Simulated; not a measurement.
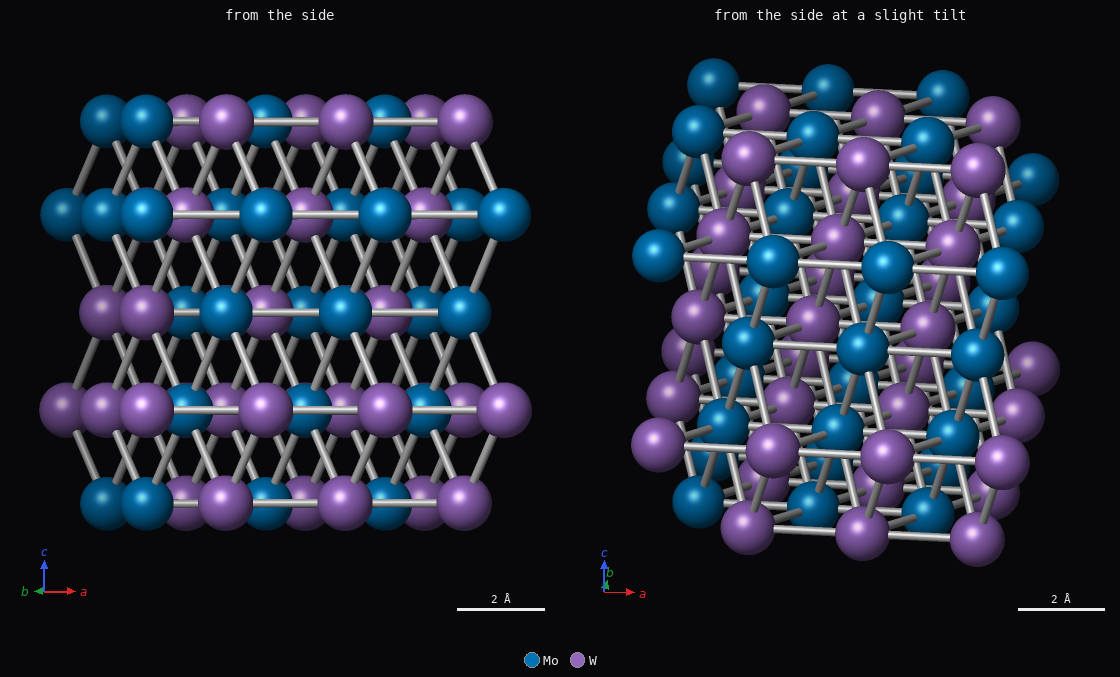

A ball-and-stick picture of a periodic slab, seen from the side and from the side at a slight tilt. The surface normal points up in side views; the vacuum is left out. 3×2 cells are drawn in the plane, with atoms at the edges repeated.

The cell holds 5 Mo, 5 W. The slab was cut from bulk MoW (Cmmm).

> How is each face terminated?

The top face ends in Mo and W, the bottom face in Mo and W. The two faces are alike.

> What is the slab's thickness, atom centre to atom centre?

About 9 Å from the lowest to the highest atom.

> What layers make up the slab, from top to bottom?

Five planes: MoW / MoW / MoW / MoW / MoW.

> Along which plane was the crystal cut?

(1 1 1).

Results below were computed with DFT PBE, scalar-relativistic, plane waves, PAW; the settings were an energy cutoff of 420 eV, the zone sampled with 13×7×1 points, Gaussian smearing of 0.1 eV, no spin polarisation.

> Give the work function of each face.

4.64 eV on both faces.

The initial geometry was a structure based on an entry of the Materials Project, from which, or from its relaxed cell, a slab was cut. The atoms were relaxed in a fixed cell with the program, DFT PBE, scalar-relativistic, plane waves, PAW.

The PBE relaxation behind this (10 atoms in its input) took 8.7 min of wall time on one thread (processor not recorded). Launch command: `dft run input.yaml --threads 1 --pin off --max-ram 3072MiB --backend cpu --events-out ev --progress --plain --runs-dir out`. The program was a development build.
